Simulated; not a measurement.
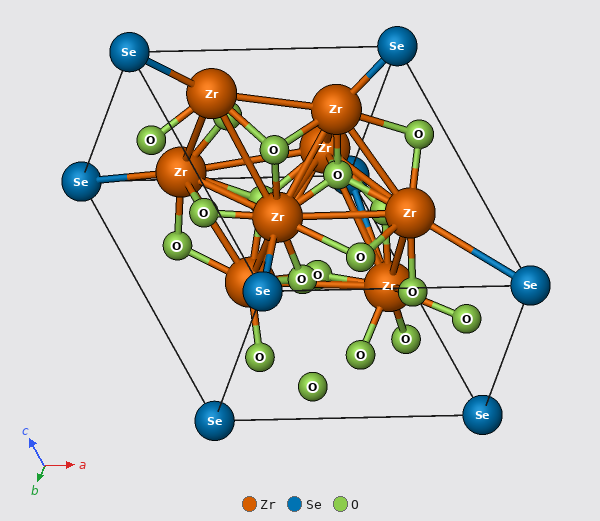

Structure drawing (ball-and-stick), viewed from a general direction. Thin lines show the simulation cell, with boundary atoms drawn in all their periodic places.

- It has the composition Zr₈SeO₁₅.
- There is no symmetry operation other than the lattice translations (P1).
- Cell content: 8 Zr, 1 Se, 15 O, that is 1 formula unit.

Starting structure: a structure listed in the Materials Project, repeated into a supercell with a point defect put in. The atoms were relaxed in a fixed cell with the program, DFT PBE, scalar-relativistic, plane waves, PAW.

Cost: the PBE relaxation behind this (24 atoms in its input) took 2.7 min on 4 threads of Arm Neoverse V1, with a peak memory of 0.87 GiB. The host was shared with other jobs. The program was a development build.
